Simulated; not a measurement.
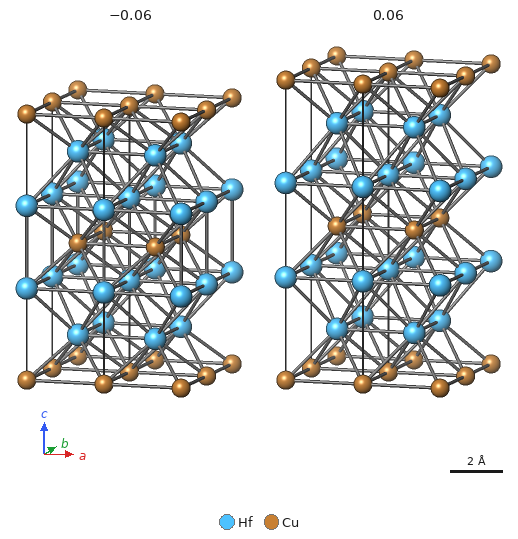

Crystalline Hf₂Cu (set up in I4/mmm), under strain along c alone (the other axes held, atoms relaxed), with energies (extrapolated to zero smearing) counted from the relaxed crystal, which is the row at zero. The picture shows the first and the last member. A ball-and-stick model of the cell of the calculation, repeated 2 × 2 × 1 with one cell outlined, seen slightly off an axis.

Computed with an electronic-structure code: DFT r2SCAN, scalar-relativistic, plane waves, PAW. (plane-wave cutoff 500 eV; k-point mesh 12 × 12 × 4; occupations gaussian; smearing width 0.1 eV; no spin polarisation; atoms relaxed in a fixed cell; force threshold 0.008 eV/Å)

| strain | energy (meV/atom) | a (Å) | c (Å) |
| --- | --- | --- | --- |
| −0.06 | 40.92 | 3.158 | 10.474 |
| −0.04 | 17.85 | 3.158 | 10.697 |
| −0.02 | 4.30 | 3.158 | 10.920 |
| 0.0 | 0.00 | 3.158 | 11.143 |
| 0.02 | ? | ? | ? |
| 0.04 | 15.50 | 3.158 | 11.588 |
| 0.06 | 33.85 | 3.158 | 11.811 |

**One row is withheld. What does the calculation give there?**

A parabola through three neighbouring rows (0.0, 0.04, 0.06) gives, with Lagrange weights, (0.3333)(0.00) + (1.0000)(15.50) + (−0.3333)(33.85) = 4.22 meV/atom. The calculation gives 3.98 meV/atom (a = 3.158 Å, c = 11.366 Å). The estimate is 0.24 meV/atom too high. From the first member to the last: Hf–Hf 3.251 → 3.717 Å, Cu–Hf 2.762 → 2.905 Å, Hf–Hf 2.989 → 3.127 Å.

The whole series:

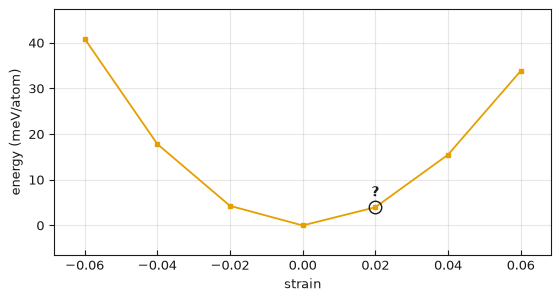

Each member starts from this one structure; whether another phase lies lower wasn't checked.

Wall-clock times with 6 atoms in the input, where recorded: r2SCAN single point, 31 s; r2SCAN relaxation (6 runs), 99 s to 2.2 min each. They ran on one thread of AMD EPYC 9R45 (Zen 5). Launch command: `dft run input.yaml --threads 1 --pin off --max-ram 2560MiB --backend cpu --events-out ev --progress --plain --runs-dir out`. The times give a sense of scale, and aren't a controlled comparison. The hosts were shared with other jobs. The program was a development build.
